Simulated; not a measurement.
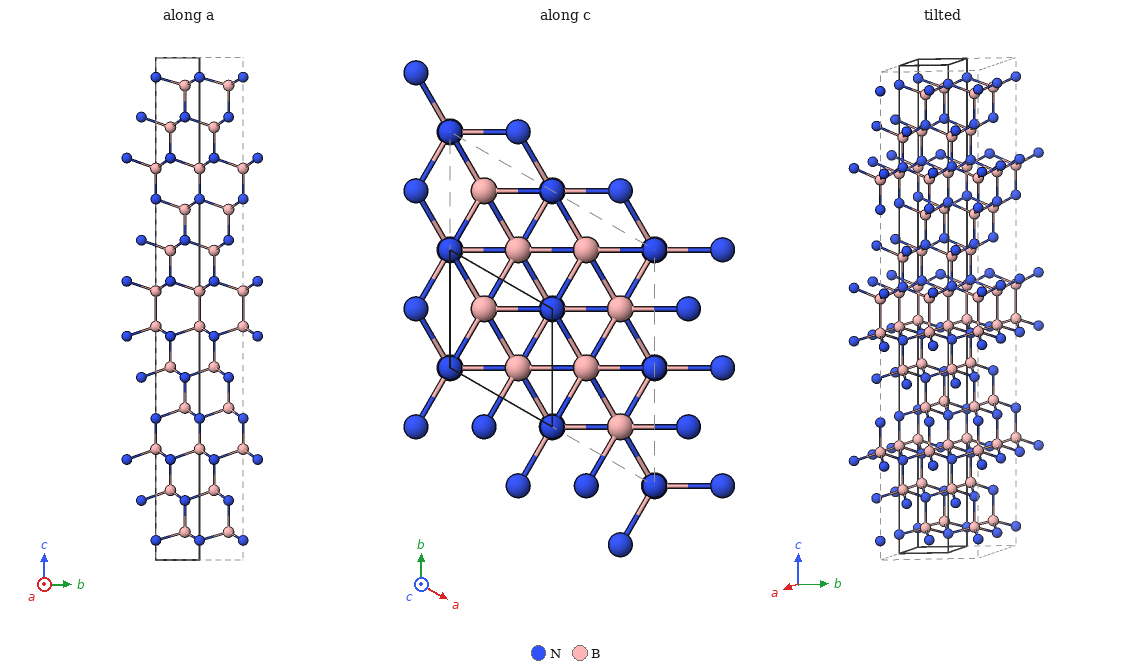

A ball-and-stick picture of a crystal structure, seen along the a axis, along the c axis and slightly off an axis. The drawing covers 2×2×1 cells, and the solid lines enclose one conventional unit cell. Some neighbours outside the box are added.

What is this?

The formula is BN. The atoms follow space group P-6m2 (No. 187); the Bravais lattice is primitive hexagonal. The cell has 24 atoms, namely 12 B, 12 N. The coordination, counted out to bonding distance, is B 4 and N 3 to 4 (mean 3.8). The contacts within bonding distance build BN layers parallel to (001).

It goes back to a structure based on an entry of the Materials Project. It was relaxed with DFT PBE, scalar-relativistic, plane waves, PAW under a constraint or pressure on the cell, so some stress remains.

Run time: the PBE cell relaxation behind this (24 atoms in its input) took 3.6 min of wall time on 2 threads of Arm Neoverse V1, with a peak memory of 0.51 GiB. The host was shared, so the time is rough. The program was a development build.
